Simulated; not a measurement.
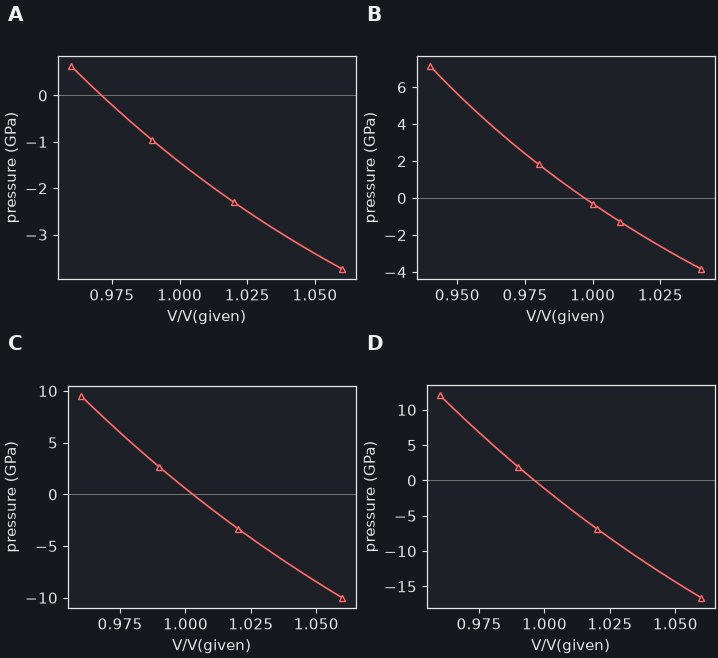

Each panel shows the pressure against V/V(given) for one of these solids: AlN, P6_3mc (No. 186), 10.4 Å³/atom; CdCl₂, R-3m (No. 166), 24.9 Å³/atom; InAg₃, Pm-3m (No. 221), 17.8 Å³/atom; NbB₂, P6/mmm (No. 191), 9.1 Å³/atom.

How it was computed, with an electronic-structure code: periodic Kohn-Sham DFT of a crystal at fixed atoms, scaled to the stated factor times the given cell; pressure positive in compression, energy less spherical unpolarised free atoms. Level: PBEsol.

Which panel belongs to which solid?

Answer. A is CdCl₂ (pressure from −3.736 GPa to 0.628 GPa); B is InAg₃ (pressure from −3.8 GPa to 7.1 GPa); C is AlN (pressure from −10.0 GPa to 9.5 GPa); D is NbB₂ (pressure from −16.6 GPa to 12.1 GPa).

For AlN, limits of the calculation: PAW files made with PBE; the atomic fractions, and in a volume scan the shape, are frozen while scaling, which makes layered, chain and framework solids too stiff.

For CdCl₂, limits of the calculation: PAW files made with PBE; field gradient without spin-orbit coupling on heavy atoms; the atomic fractions, and in a volume scan the shape, are frozen while scaling, which makes layered, chain and framework solids too stiff.

For InAg₃, limits of the calculation: field gradient without spin-orbit coupling on heavy atoms; no gap: field gradients move with the k mesh.

For NbB₂, limits of the calculation: PAW files made with PBE; field gradient without spin-orbit coupling on heavy atoms; no gap: field gradients move with the k mesh; the atomic fractions, and in a volume scan the shape, are frozen while scaling, which makes layered, chain and framework solids too stiff.

Time and hardware: 17 timed runs behind this (inputs of 3 to 4 atoms) took 4.8 to 23 s of wall time each (median 6.2 s), on one thread of various Arm Neoverse and Intel Xeon processors. Launch command of the longest: `dft run input.yaml --threads 1 --pin off --max-ram 4096MiB --backend cpu --events-out ev --progress --plain --runs-dir out`. The hosts were shared with other jobs. The program was a development build.
